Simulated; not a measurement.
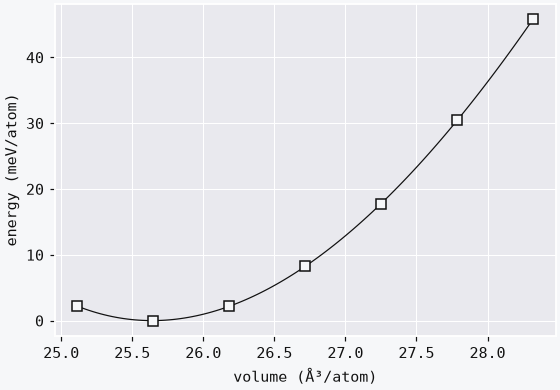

Plotted: energy against volume for InGaAs₂, space group R3m (No. 160).

Structure:
```cif
data_structure
_symmetry_space_group_name_H-M 'P 1'
_symmetry_Int_Tables_number 1
_cell_length_a 7.3197
_cell_length_b 7.3197
_cell_length_c 7.3197
_cell_angle_alpha 33.580
_cell_angle_beta 33.580
_cell_angle_gamma 33.580
_cell_volume 106.87
loop_
_atom_site_label
_atom_site_type_symbol
_atom_site_fract_x
_atom_site_fract_y
_atom_site_fract_z
_atom_site_occupancy
In1 In 0.62486 0.62486 0.62486 1
As1 As 0.49560 0.49560 0.49560 1
As2 As 0.00475 0.00475 0.00475 1
Ga1 Ga 0.12479 0.12479 0.12479 1
```

How it was computed, with an electronic-structure code: plane-wave DFT, no spin polarisation; energies at scaled volumes of the given cell, shape and fractions fixed, counted from the fit's minimum, third-order Birch-Murnaghan fit. Level: r2SCAN.

k mesh 7×7×7; occupations Fermi–Dirac; smearing width 0.05 eV; potentials built-in PAW; wave cutoff 500 eV; density cutoff 2000 eV.

From this curve and the settings, what does the calculation give for the pressure at the same points?

The pressure falls from 1.37 GPa at volume 25.11 Å³/atom to −4.99 GPa at 28.32 Å³/atom, and changes sign near 25.64 Å³/atom.

```csv
volume (Å³/atom),pressure (GPa)
25.11,1.37
25.65,-0.02
26.18,-1.26
26.72,-2.36
27.25,-3.34
27.79,-4.21
28.32,-4.99
```

Caveats: the atomic fractions, and in a volume scan the shape, are frozen while scaling, which makes layered, chain and framework solids too stiff.

The r2SCAN equation of state behind this (4 atoms in its input) needed 4.9 min on 2 threads of Intel Xeon at 2.5 GHz (Skylake/Cascade Lake). The host was shared, so the time is rough. The program was a development build.
